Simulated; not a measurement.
# BiS2: geometry relaxation (part 2 of 2)

BiS2 (12 atoms in the cell); DFT PBEsol, scalar-relativistic, plane waves, PAW, no spin polarisation; cutoff 420 eV, 8×8×4 k-mesh, Gaussian smearing of 0.02 eV. The structure derives from a Materials Project entry.

Geometry of the input (Å; fractional positions):
```
7.7233  -1.9405  0.0825
7.7233  1.9405  0.0825
-6.7495  0.0000  8.3660
Bi 0.7122  0.7122  0.6239
Bi 0.5947  0.5947  0.8591
Bi 0.4053  0.4053  0.1409
Bi 0.2878  0.2878  0.3761
S  0.6504  0.6504  0.3327
S  0.2179  0.2179  0.8483
S  0.0755  0.0755  0.0269
S  0.7821  0.7821  0.1517
S  0.9632  0.9632  0.5535
S  0.9245  0.9245  0.9731
S  0.3496  0.3496  0.6673
S  0.0368  0.0368  0.4465
```

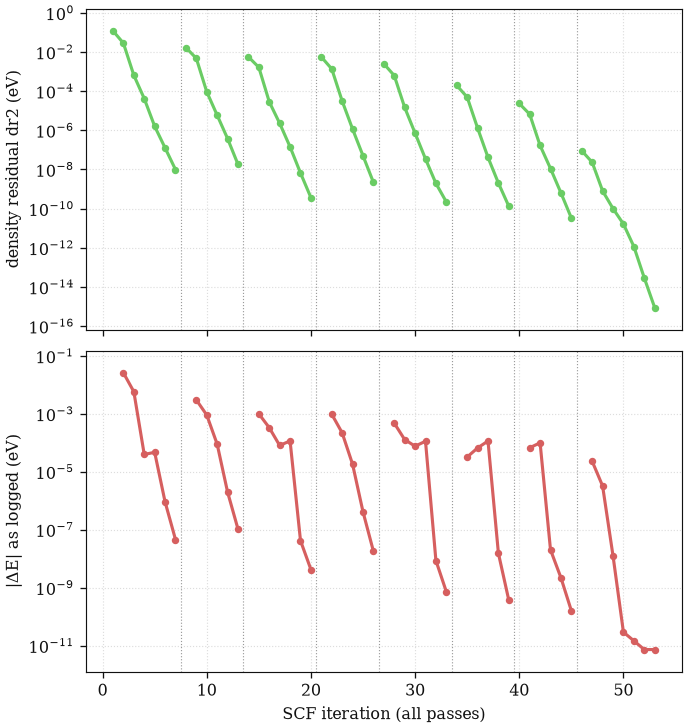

*Convergence of the self-consistent field: density residual dr2 and size of the energy change against the SCF iteration. The dotted lines part the SCF passes of the relaxation: geometry steps, rejected trials and re-solves on a re-selected basis.*

The 8 passes take 6 to 8 iterations each, 53 in all.

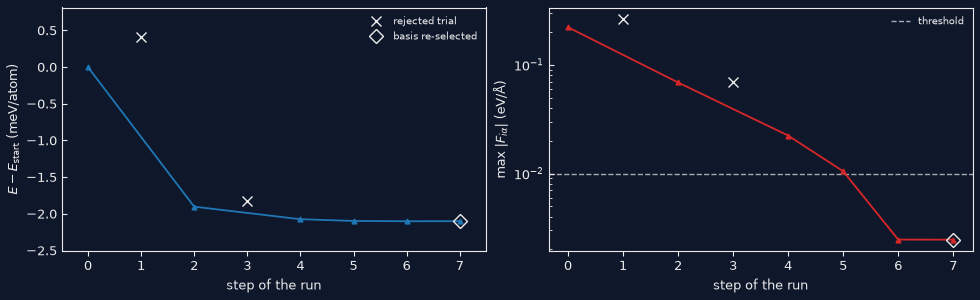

*Progress of the relaxation, step by step (the first geometry is step 0 here and step 1 in the log).*

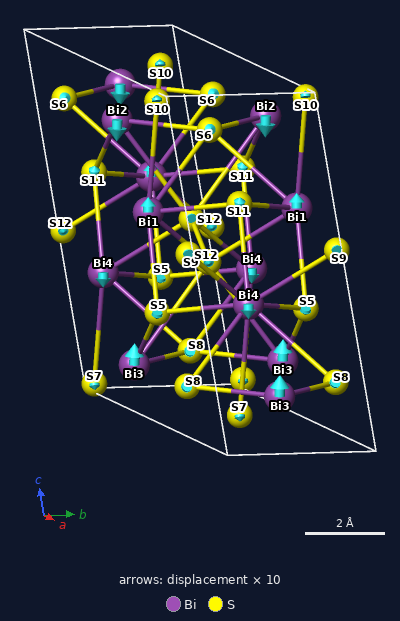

*The starting structure with the displacements (without the part carried along by the change of the cell) as teal arrows, magnified 10 times (ball-and-stick view of the cell 2 times as large as that of the calculation, set on its symmetry axes, seen slightly off an axis).*

The largest moves relative to the cell, 0.056 Å, are those of Bi2 and Bi3. By element the largest moves are Bi 0.056 Å, S 0.019 Å. The drawn cell changes at constant volume: a 15.448 → 15.518 Å (+0.5 %), b 3.881 → 3.882 Å (0.0 %), c 10.749 → 10.706 Å (−0.4 %). Distances before and after: Bi2–S9 3.227 → 3.170 Å, Bi2–S8 2.644 → 2.682 Å, Bi1–S6 3.054 → 3.018 Å, Bi2–S11 2.985 → 2.949 Å. The space group stays C2/m (No. 12). Over 6 geometry steps the energy falls by 2.1 meV per atom. Largest force component: 0.22 eV/Å at the start, 0.0025 eV/Å at the end. Pressure: 6.21 GPa at the start and 5.26 GPa at the end. The line search rejected the trial steps at points 1, 3 (counted from 0) and went back. A last SCF at the same geometry on a re-selected plane-wave basis shifts the energy by +0.0 meV per atom. (Atoms are counted from 1 in the order of the input.)

```
basis re-selected at this cell: Δ(F+E_penalty+E_count) = +8.547e-6 eV, ΔP = -0.000 GPa vs the last step (what re-selecting the basis moved, of the pressure what is left beyond the Pulay correction that the steps carried, after the strain that the cell walked since its last selection, with what the two solves' SCF thresholds leave and, on support functions, any second-order correction that the steps lacked; it is no measure of the basis error at this ecutwfc). This SCF's stress stands 5.15e-3 GPa from its target on what of the cell is left free (relax.cell.stress_tol is 1.00e-1 GPa) and its largest allowed force component is 2.46e-3 eV/Å (relax.f_tol is 1.00e-2 eV/Å): within both
SCF converged after 8 iterations
Free energy (F): -56050.639730 eV
Harris-Foulkes:  -56050.639730 eV  (|F-HF|=0.00e0)
Internal energy: -56050.639730 eV  (E = F + TS)
E sigma→0 (E₀):  -56050.639730 eV
Fermi energy:    10.281362 eV
--- Per-component energies (eV) ---
  E_band       = -275.456638
  E_kinetic    = 2069.489453
  E_local      = -6700.230555  (includes V_loc(G=0)·N_el)
  E_nonlocal   = 2490.786727
  E_hartree    = 2169.744487
  E_xc         = -1378.544852
  E_vxc        = -1285.954210  (∫ρ·V_xc dr)
  E_paw        = -46710.476815  (= ΣΔE_a)
  E_vpaw       = -1189.035208  (= ΣTr[D̂ρ^β])
  E_aug_tail   = -0.001820  (compensation charges beyond the density's cutoff)
  E_ewald      = -7992.260958
  E_core_change = 0.854603  (= ΣΔE_core)
  E_smearing   = -0.000000  (= −TS)
  E_closure    = 0.000000  (closes the sum)
  Σ components = -56050.639730   (vs F -56050.639730, Δ=0.00e0)
--- Forces (eV/Å), atoms counted from 1 ---
  atom   1  Bi    -0.00030108     0.00000000     0.00128453
  atom   2  Bi     0.00150204     0.00000000     0.00049366
  atom   3  Bi    -0.00150204     0.00000000    -0.00049366
  atom   4  Bi     0.00030108     0.00000000    -0.00128453
  atom   5  S      0.00151305     0.00000000    -0.00178197
  atom   6  S     -0.00059248     0.00000000    -0.00003721
  atom   7  S     -0.00096525     0.00000000    -0.00023436
  atom   8  S      0.00059248     0.00000000     0.00003721
  atom   9  S      0.00246043     0.00000000    -0.00207204
  atom  10  S      0.00096525     0.00000000     0.00023436
  atom  11  S     -0.00151305     0.00000000     0.00178197
  atom  12  S     -0.00246043     0.00000000     0.00207204
  max |Σ_I F_I| component: 4.34e-19 eV/Å
--- Stress (GPa, compression-positive) ---
        5.253167      -0.000000       0.003205
       -0.000000       5.256363      -0.000000
        0.003205      -0.000000       5.260732
  P = ⅓ Tr σ = 5.2568 GPa (52.568 kbar)
--- Band table (eV; the first three rows and the last of 78) ---
  k-point 0: bands = ["-13.1239", "-13.1197", "-13.0920", "-13.0897", "-13.0889", "-13.0846", "-13.0766", "-13.0702", "-13.0690", "-13.0668", "-13.0657", "-13.0582", "-13.0551", "-13.0509", "-13.0472", "-13.0457", "-13.0368", "-13.0266", "-13.0258", "-13.0125", "-6.0206", "-5.3363", "-3.9614", "-3.7918", "-3.3372", "-3.1194", "-2.2364", "-1.8989", "-0.3842", "0.3794", "0.9855", "1.6510", "3.9069", "4.7465", "4.8880", "5.1263", "5.8007", "6.1445", "6.3336", "6.3707", "6.7485", "6.8265", "6.9386", "7.2644", "7.4196", "8.0421", "8.0445", "8.4795", "8.7205", "8.7264", "8.9909", "9.2447", "9.5352", "9.7673", "11.0551", "11.1887", "11.6677", "11.9170", "12.4560", "12.5159", "12.7077", "12.7265", "12.9856", "13.0444", "13.2683", "13.3347"]
  k-point 1: bands = ["-13.1239", "-13.1197", "-13.0918", "-13.0898", "-13.0889", "-13.0861", "-13.0764", "-13.0702", "-13.0678", "-13.0669", "-13.0663", "-13.0581", "-13.0554", "-13.0509", "-13.0471", "-13.0449", "-13.0363", "-13.0271", "-13.0257", "-13.0125", "-5.9484", "-5.4375", "-4.0520", "-3.9182", "-3.0694", "-2.9198", "-2.2995", "-2.1267", "-0.0882", "0.4793", "0.7710", "1.4897", "3.8299", "4.2401", "4.8701", "5.4984", "5.9257", "6.0243", "6.1479", "6.6411", "6.9727", "6.9764", "7.1318", "7.3085", "7.9413", "7.9518", "7.9615", "8.3346", "8.3791", "8.6980", "9.0515", "9.2752", "9.3914", "9.4742", "10.8922", "11.4064", "11.9143", "11.9661", "12.1376", "12.3027", "12.4848", "13.0055", "13.0823", "13.2483", "13.3650", "13.4602"]
  k-point 2: bands = ["-13.1239", "-13.1197", "-13.0911", "-13.0898", "-13.0889", "-13.0881", "-13.0756", "-13.0703", "-13.0671", "-13.0671", "-13.0668", "-13.0581", "-13.0555", "-13.0509", "-13.0470", "-13.0442", "-13.0357", "-13.0277", "-13.0256", "-13.0126", "-5.8234", "-5.5945", "-4.0867", "-4.0139", "-2.8555", "-2.5978", "-2.4749", "-2.3504", "0.2978", "0.3494", "0.8016", "1.1818", "3.7337", "4.0961", "4.7681", "5.2451", "5.9846", "6.0187", "6.8121", "6.8731", "6.9347", "7.0489", "7.2905", "7.7503", "7.7799", "7.9873", "8.0450", "8.0487", "8.2742", "8.6173", "8.8995", "9.0720", "9.3378", "9.3837", "11.0151", "11.2732", "11.7375", "12.0835", "12.2530", "12.2691", "12.5611", "12.7214", "13.2145", "13.4415", "13.4686", "13.5610"]
  k-point 77: bands = ["-13.1240", "-13.1199", "-13.0897", "-13.0891", "-13.0881", "-13.0852", "-13.0835", "-13.0690", "-13.0688", "-13.0668", "-13.0662", "-13.0581", "-13.0537", "-13.0510", "-13.0469", "-13.0449", "-13.0376", "-13.0257", "-13.0250", "-13.0127", "-5.7199", "-5.5194", "-4.4401", "-4.3292", "-2.8567", "-2.7650", "-1.4538", "-1.3577", "-0.7918", "-0.7142", "1.0736", "1.2262", "4.6971", "5.1373", "5.2907", "5.4605", "5.4733", "5.6164", "5.7580", "5.9187", "6.8681", "6.9758", "7.4628", "7.5187", "7.6705", "8.1568", "8.2203", "8.2881", "8.4189", "8.5745", "8.7118", "8.8012", "9.1525", "9.3818", "11.2355", "11.6029", "11.7771", "12.0937", "12.4259", "12.6268", "12.9209", "13.0069", "13.1982", "13.3158", "13.4669", "13.5258"]
--- Relaxed structure (7 steps of the walk, 5 accepted, 1 SCFs on fresh bases) ---
  F+E_penalty+E_count = -56050.63972956 eV   max|allowed force component| = 2.460e-3 eV/Å   (the final SCF, on the basis selected at the relaxed cell)
  cell:  # Å, volume = 252.9248 Å³
    - [7.758056123005502, -1.9409027099268314, 0.10544844515046528]
    - [7.758056123005502, 1.9409027099268314, 0.10544844515046528]
    - [-6.754282940887409, -4.63954886123953e-20, 8.306753979725976]
  atoms:
    - { symbol: Bi, position: [0.7141164417756563, 0.7141164417756563, 0.6285007739876577] }
    - { symbol: Bi, position: [0.591552329398999, 0.591552329398999, 0.8524224405871799] }
    - { symbol: Bi, position: [0.40844767060100107, 0.40844767060100107, 0.14757755941282033] }
    - { symbol: Bi, position: [0.28588355822434386, 0.28588355822434386, 0.3714992260123426] }
    - { symbol: S, position: [0.6489935197683154, 0.6489935197683154, 0.33063267913086847] }
    - { symbol: S, position: [0.21935829792962633, 0.21935829792962633, 0.8490301447288455] }
    - { symbol: S, position: [0.07507039690848609, 0.07507039690848609, 0.02504737760484267] }
    - { symbol: S, position: [0.7806417020703736, 0.7806417020703736, 0.15096985527115464] }
    - { symbol: S, position: [0.9629503070225246, 0.9629503070225246, 0.5540249392070576] }
    - { symbol: S, position: [0.924929603091514, 0.924929603091514, 0.9749526223951577] }
    - { symbol: S, position: [0.35100648023168474, 0.35100648023168474, 0.6693673208691319] }
    - { symbol: S, position: [0.03704969297747543, 0.03704969297747543, 0.44597506079294247] }
```

Trajectory as extended XYZ (Å, eV, eV/Å), 8 frames, from step=1 to step=8
```
12
Lattice="7.7233 -1.9405 0.0825 7.7233 1.9405 0.0825 -6.7495 0.0000 8.3660" Properties=species:S:1:pos:R:3:forces:R:3 step=1 energy=-56050.61453 pressure_GPa=6.21
Bi    6.7903    0.0000    5.3371   -0.1721   0.0000   0.1267
Bi    3.3870    0.0000    7.2854   -0.0666   0.0000  -0.2223
Bi    5.3102    0.0000    1.2456    0.0666   0.0000   0.2223
Bi    1.9069    0.0000    3.1939    0.1721   0.0000  -0.1267
S     7.8010    0.0000    2.8908   -0.0786   0.0000  -0.1794
S    -2.3597    0.0000    7.1330    0.0760   0.0000  -0.0953
S     0.9850    0.0000    0.2377    0.1787   0.0000   0.1494
S    11.0569    0.0000    1.3980   -0.0760   0.0000   0.0953
S    11.1430    0.0000    4.7894   -0.1890   0.0000   0.1881
S     7.7122    0.0000    8.2932   -0.1787   0.0000  -0.1494
S     0.8962    0.0000    5.6402    0.0786   0.0000   0.1794
S    -2.4458    0.0000    3.7416    0.1890   0.0000  -0.1881
12
Lattice="7.7659 -1.9449 0.1159 7.7659 1.9449 0.1159 -6.7494 0.0000 8.2720" Properties=species:S:1:pos:R:3:forces:R:3 step=2 energy=-56050.60960 pressure_GPa=4.76 accepted=F
Bi    6.8239    0.0000    5.3402    0.2671   0.0000  -0.0120
Bi    3.4419    0.0000    7.1772   -0.0986   0.0000   0.2065
Bi    5.3404    0.0000    1.3267    0.0986   0.0000  -0.2065
Bi    1.9584    0.0000    3.1636   -0.2671   0.0000   0.0120
S     7.8548    0.0000    2.8543    0.1091   0.0000   0.1986
S    -2.3041    0.0000    7.0743   -0.1012   0.0000  -0.0196
S     0.9890    0.0000    0.2492    0.1022   0.0000  -0.2507
S    11.0865    0.0000    1.4296    0.1012   0.0000   0.0196
S    11.2315    0.0000    4.8315   -0.1430   0.0000  -0.1047
S     7.7933    0.0000    8.2547   -0.1022   0.0000   0.2507
S     0.9275    0.0000    5.6495   -0.1091   0.0000  -0.1986
S    -2.4491    0.0000    3.6724    0.1430   0.0000   0.1047
12
Lattice="7.7458 -1.9406 0.1007 7.7458 1.9406 0.1007 -6.7490 0.0000 8.3256" Properties=species:S:1:pos:R:3:forces:R:3 step=3 energy=-56050.63735 pressure_GPa=5.42
Bi    6.8145    0.0000    5.3535    0.0054   0.0000   0.0311
Bi    3.4103    0.0000    7.2398   -0.0184   0.0000  -0.0345
Bi    5.3323    0.0000    1.2871    0.0184   0.0000   0.0345
Bi    1.9282    0.0000    3.1734   -0.0054   0.0000  -0.0311
S     7.8242    0.0000    2.8801    0.0236   0.0000   0.0009
S    -2.3332    0.0000    7.1067   -0.0041   0.0000  -0.0137
S     0.9901    0.0000    0.2400    0.0583   0.0000  -0.0171
S    11.0758    0.0000    1.4202    0.0041   0.0000   0.0137
S    11.1844    0.0000    4.8139   -0.0689   0.0000   0.0136
S     7.7525    0.0000    8.2869   -0.0583   0.0000   0.0171
S     0.9184    0.0000    5.6467   -0.0236   0.0000  -0.0009
S    -2.4418    0.0000    3.7130    0.0689   0.0000  -0.0136
12
Lattice="7.7854 -1.9411 0.0955 7.7854 1.9411 0.0955 -6.7887 0.0000 8.2848" Properties=species:S:1:pos:R:3:forces:R:3 step=4 energy=-56050.63645 pressure_GPa=5.24 accepted=F
Bi    6.8568    0.0000    5.3551    0.0192   0.0000  -0.0187
Bi    3.4228    0.0000    7.1734    0.0211   0.0000  -0.0702
Bi    5.3593    0.0000    1.3024   -0.0211   0.0000   0.0702
Bi    1.9253    0.0000    3.1207   -0.0192   0.0000   0.0187
S     7.8600    0.0000    2.8622   -0.0135   0.0000  -0.0059
S    -2.3475    0.0000    7.0752   -0.0256   0.0000  -0.0128
S     1.0003    0.0000    0.2098   -0.0671   0.0000   0.0545
S    11.1296    0.0000    1.4006    0.0256   0.0000   0.0128
S    11.2313    0.0000    4.7659    0.0433   0.0000   0.0237
S     7.7818    0.0000    8.2660    0.0671   0.0000  -0.0545
S     0.9221    0.0000    5.6136    0.0135   0.0000   0.0059
S    -2.4492    0.0000    3.7099   -0.0433   0.0000  -0.0237
12
Lattice="7.7582 -1.9385 0.1038 7.7582 1.9385 0.1038 -6.7564 0.0000 8.3183" Properties=species:S:1:pos:R:3:forces:R:3 step=5 energy=-56050.63940 pressure_GPa=5.29
Bi    6.8325    0.0000    5.3681   -0.0055   0.0000   0.0224
Bi    3.4178    0.0000    7.2192    0.0093   0.0000   0.0040
Bi    5.3422    0.0000    1.3067   -0.0093   0.0000  -0.0040
Bi    1.9276    0.0000    3.1578    0.0055   0.0000  -0.0224
S     7.8364    0.0000    2.8836    0.0013   0.0000   0.0045
S    -2.3322    0.0000    7.1076   -0.0047   0.0000  -0.0106
S     0.9940    0.0000    0.2298    0.0136   0.0000  -0.0088
S    11.0923    0.0000    1.4183    0.0047   0.0000   0.0106
S    11.1998    0.0000    4.8096   -0.0027   0.0000   0.0094
S     7.7661    0.0000    8.2961   -0.0136   0.0000   0.0088
S     0.9237    0.0000    5.6423   -0.0013   0.0000  -0.0045
S    -2.4397    0.0000    3.7163    0.0027   0.0000  -0.0094
12
Lattice="7.7597 -1.9401 0.1057 7.7597 1.9401 0.1057 -6.7555 0.0000 8.3080" Properties=species:S:1:pos:R:3:forces:R:3 step=6 energy=-56050.63969 pressure_GPa=5.26
Bi    6.8369    0.0000    5.3730    0.0032   0.0000  -0.0091
Bi    3.4215    0.0000    7.2093    0.0015   0.0000  -0.0105
Bi    5.3424    0.0000    1.3100   -0.0015   0.0000   0.0105
Bi    1.9270    0.0000    3.1464   -0.0032   0.0000   0.0091
S     7.8373    0.0000    2.8838    0.0056   0.0000   0.0023
S    -2.3313    0.0000    7.0992   -0.0022   0.0000   0.0030
S     0.9953    0.0000    0.2254   -0.0017   0.0000  -0.0016
S    11.0952    0.0000    1.4201    0.0022   0.0000  -0.0030
S    11.2021    0.0000    4.8064   -0.0006   0.0000  -0.0019
S     7.7686    0.0000    8.2940    0.0017   0.0000   0.0016
S     0.9267    0.0000    5.6355   -0.0056   0.0000  -0.0023
S    -2.4381    0.0000    3.7129    0.0006   0.0000   0.0019
12
Lattice="7.7581 -1.9409 0.1054 7.7581 1.9409 0.1054 -6.7543 0.0000 8.3068" Properties=species:S:1:pos:R:3:forces:R:3 step=7 energy=-56050.63974 pressure_GPa=5.26
Bi    6.8352    0.0000    5.3714   -0.0003   0.0000   0.0013
Bi    3.4211    0.0000    7.2056    0.0015   0.0000   0.0005
Bi    5.3407    0.0000    1.3120   -0.0015   0.0000  -0.0005
Bi    1.9266    0.0000    3.1462    0.0003   0.0000  -0.0013
S     7.8367    0.0000    2.8834    0.0015   0.0000  -0.0018
S    -2.3310    0.0000    7.0989   -0.0006   0.0000   0.0000
S     0.9956    0.0000    0.2239   -0.0010   0.0000  -0.0002
S    11.0928    0.0000    1.4187    0.0006   0.0000   0.0000
S    11.1992    0.0000    4.8052    0.0025   0.0000  -0.0021
S     7.7662    0.0000    8.2938    0.0010   0.0000   0.0002
S     0.9252    0.0000    5.6343   -0.0015   0.0000   0.0018
S    -2.4374    0.0000    3.7124   -0.0025   0.0000   0.0021
12
Lattice="7.7581 -1.9409 0.1054 7.7581 1.9409 0.1054 -6.7543 0.0000 8.3068" Properties=species:S:1:pos:R:3:forces:R:3 step=8 energy=-56050.63973 pressure_GPa=5.26
Bi    6.8352    0.0000    5.3714   -0.0003   0.0000   0.0013
Bi    3.4211    0.0000    7.2056    0.0015   0.0000   0.0005
Bi    5.3407    0.0000    1.3120   -0.0015   0.0000  -0.0005
Bi    1.9266    0.0000    3.1462    0.0003   0.0000  -0.0013
S     7.8367    0.0000    2.8834    0.0015   0.0000  -0.0018
S    -2.3310    0.0000    7.0989   -0.0006   0.0000   0.0000
S     0.9956    0.0000    0.2239   -0.0010   0.0000  -0.0002
S    11.0928    0.0000    1.4187    0.0006   0.0000   0.0000
S    11.1992    0.0000    4.8052    0.0025   0.0000  -0.0021
S     7.7662    0.0000    8.2938    0.0010   0.0000   0.0002
S     0.9252    0.0000    5.6343   -0.0015   0.0000   0.0018
S    -2.4374    0.0000    3.7124   -0.0025   0.0000   0.0021
```

Results in brief

| quantity | value |
| --- | --- |
| outcome | converged |
| space group (tolerance 0.01 Å) | C2/m (12) |
| electrons treated | 108 |
| free energy | −56050.6397 eV |
| Fermi energy | 10.281 eV |
| gap on the k-point mesh | 0.89 eV |
| pressure | 5.26 GPa |
| final volume | 252.92 Å³ |
| largest force (length of the vector) at the end | 0.003 eV/Å |
| final cell | a = 7.998 Å, b = 7.998 Å, c = 10.706 Å, α = 126.99°, β = 126.99°, γ = 28.09° |
| wall time | 1.8 min (CPU time 14 min) |
| peak memory | 1.7 GiB |

Notes

Spin–orbit coupling is left out, which matters for Bi. The cell is under a pressure of 5.3 GPa at this level, so it is not at its equilibrium volume.

Hardware: 8 threads of Arm Neoverse V1. The host was shared with other jobs. The program was a development build.
